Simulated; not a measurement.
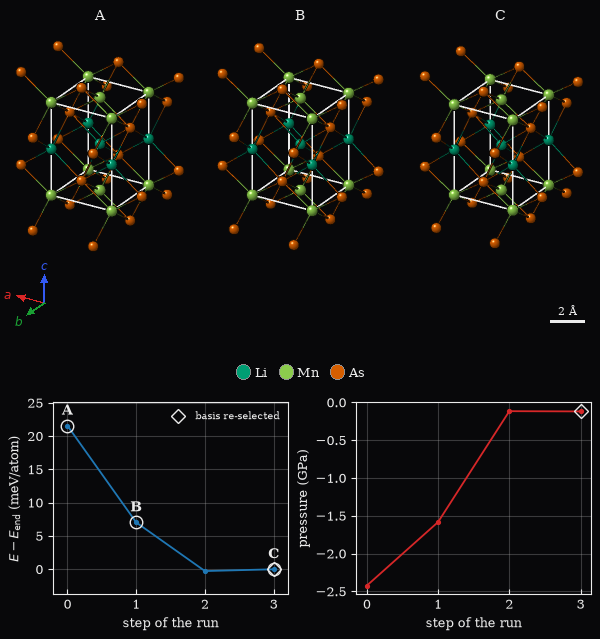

Frames of a relaxation of solid LiMnAs (set up in P4/nmm) (coarse preliminary run), marked on the history of the run. Style: ball-and-stick. Shown: the cell of the calculation, from a free direction.

Computed with DFT PBE, scalar-relativistic, plane waves, PAW.

Input file:
```yaml
crystal:
  lattice:
    - [4.263, 0.0, 0.0]
    - [0.0, 4.263, 0.0]
    - [0.0, 0.0, 6.179]
  atoms:
    - { symbol: Li, position: [0.0, 0.0, 0.5] }
    - { symbol: Li, position: [0.5, 0.5, 0.5] }
    - { symbol: Mn, position: [0.0, 0.0, 0.0], spin: 4.05 }
    - { symbol: Mn, position: [0.5, 0.5, 0.0], spin: 4.05 }
    - { symbol: As, position: [0.0, 0.5, 0.758] }
    - { symbol: As, position: [0.5, 0.0, 0.242] }
basis:
  ecutwfc: 420
kpoints:
  mp_grid: { grid: [6, 6, 4] }
hamiltonian:
  xc: pbe
scf:
  occupations: { method: gaussian, width: 0.1 }
output:
  forces: true
  stress: true
  eigenvalues: true
  populations: true
magnetization:
  spin_polarized: true
relax:
  adjacent_minimum: "off"
  f_tol: 0.05
  max_steps: 80
  cell: { stress_tol: 0.5 }
```

Command:
```bash
dft run input.yaml --threads 2 --pin off --max-ram 5120MiB --backend cpu --events-out ev --progress --plain --runs-dir out
```

Question: What happens along the run?

Answer: Over 2 accepted moves (3 points after the start) the energy falls by 21.6 meV per atom. The largest force component goes from 0.54 to 0.02 eV/Å. The pressure goes from −2.42 to −0.12 GPa. The SCF was repeated once at an unchanged geometry on a basis and grid sized afresh for the cell, which shifted the energy by 0.3 meV per atom at most. The largest moves relative to the cell, 0.084 Å, are those of As5 and As6. As6 goes along −c. Li and Mn stay in place. The drawn cell changes as follows: a = b 4.263 → 4.132 Å (−3.1 %), c 6.179 → 6.014 Å (−2.7 %); the volume changes by −8.6 %. Among the contacts that change: Mn3–As5 2.604 → 2.480 Å, Li1–As5 2.662 → 2.635 Å. Among the angles between lasting bonds that change: As5–Li2–As5 106.4° → 103.3°, As5–Mn4–As5 109.9° → 112.9°. The space group stays P4/nmm (No. 129). The run may lie on a higher electronic state than the lowest, so the end point isn't shown to be the ground-state structure. From step 0 to 1: As atoms move most (0.05 Å), volume −3.1 %, energy −14.5 meV per atom. From step 1 to 3: As atoms move most (0.03 Å), volume −5.7 %, energy −7.0 meV per atom.

| step | E − E(0), meV/atom | largest force component, eV/Å | pressure, GPa | volume, Å³/atom | note |
| --- | --- | --- | --- | --- | --- |
| 0 | 0.00 | 0.5426 | -2.42 | 18.715 |  |
| 1 | -14.54 | 0.2234 | -1.58 | 18.141 |  |
| 2 | -21.84 | 0.0202 | -0.11 | 17.114 |  |
| 3 | -21.57 | 0.0199 | -0.12 | 17.114 | same geometry, new basis |
